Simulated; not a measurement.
```yaml
crystal:
  lattice:
    - [4.32197, 0.00000, 0.00000]
    - [-2.16098, 3.74293, 0.00000]
    - [0.00000, 0.00000, 21.33300]
  atoms:
    - { symbol: Zn, position: [0.33333, 0.66667, 0.16804] }
    - { symbol: Zn, position: [0.00000, 0.00000, 0.50137] }
    - { symbol: Zn, position: [0.66667, 0.33333, 0.83470] }
    - { symbol: Cd, position: [0.66667, 0.33333, 0.33093] }
    - { symbol: Cd, position: [0.33333, 0.66667, 0.66426] }
    - { symbol: Cd, position: [0.00000, 0.00000, 0.99759] }
    - { symbol: Te, position: [0.66667, 0.33333, 0.20318] }
    - { symbol: Te, position: [0.33333, 0.66667, 0.53651] }
    - { symbol: Te, position: [0.00000, 0.00000, 0.86985] }
    - { symbol: Te, position: [0.33333, 0.66667, 0.04786] }
    - { symbol: Te, position: [0.00000, 0.00000, 0.38119] }
    - { symbol: Te, position: [0.66667, 0.33333, 0.71452] }
```

Space group R3m; a cell that goes back to a database of computed crystals (as listed there, or changed since), not necessarily the ambient phase; started from the database structure prototype, which need not be the ambient phase; changed on purpose from its base cell (hydrostatic strain -3.3%); computed pressure about 7 GPa in this cell.

The calculation used an electronic-structure code, DFT, PBE, plane waves, PAW.

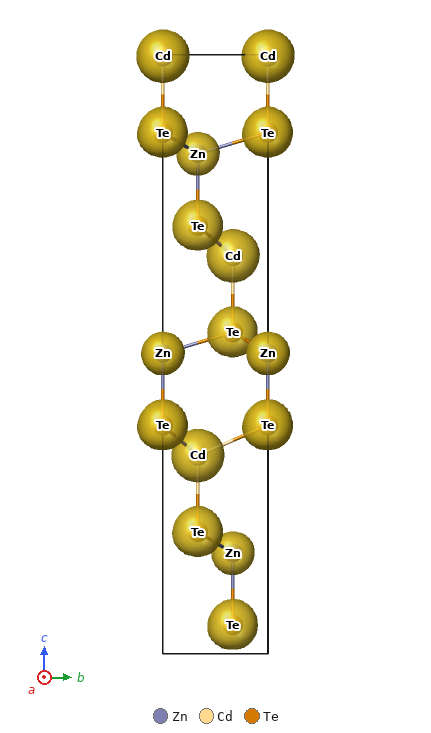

ZnCdTe$_{2}$. Isosurface of the valence electron density at 0.8 e/Å³ (yellow), seen along the a axis. Sticks mark near contacts.

In a PAW calculation such maps are meaningful between the atoms, not at the nuclei.

Q: What does this surface tell about the bonding?

A: At this value the density breaks into separate islands; it holds about 75 % of the electrons treated as valence (semicore included). It bridges none of the near contacts. It is pinched off along the shortest Zn–Te (2.56 Å), Cd–Te (2.72 Å) and Zn–Te (2.61 Å) contacts. On the grid the lowest density along these lines, outside the cores, is 0.41 e/Å³ (Zn–Te, 2.56 Å), 0.39 e/Å³ (Cd–Te, 2.72 Å) and 0.39 e/Å³ (Zn–Te, 2.61 Å).

Q: Metal or insulator at this level of theory?

A: It is gapped, with a Kohn–Sham gap of 1.0 eV at the computed k-points (the band edges may lie off the mesh, which would make the gap smaller).

Time and hardware: the PBE single point behind this (4 atoms in its input) took 5.7 s on 4 threads of Arm Neoverse V1, with a peak memory of 0.47 GiB. The command was `dft run input.yaml --threads 4 --pin off --max-ram 4608MiB --backend cpu --events-out ev --progress --plain --runs-dir out`. The host was shared, so the time is rough. The program was a development build.
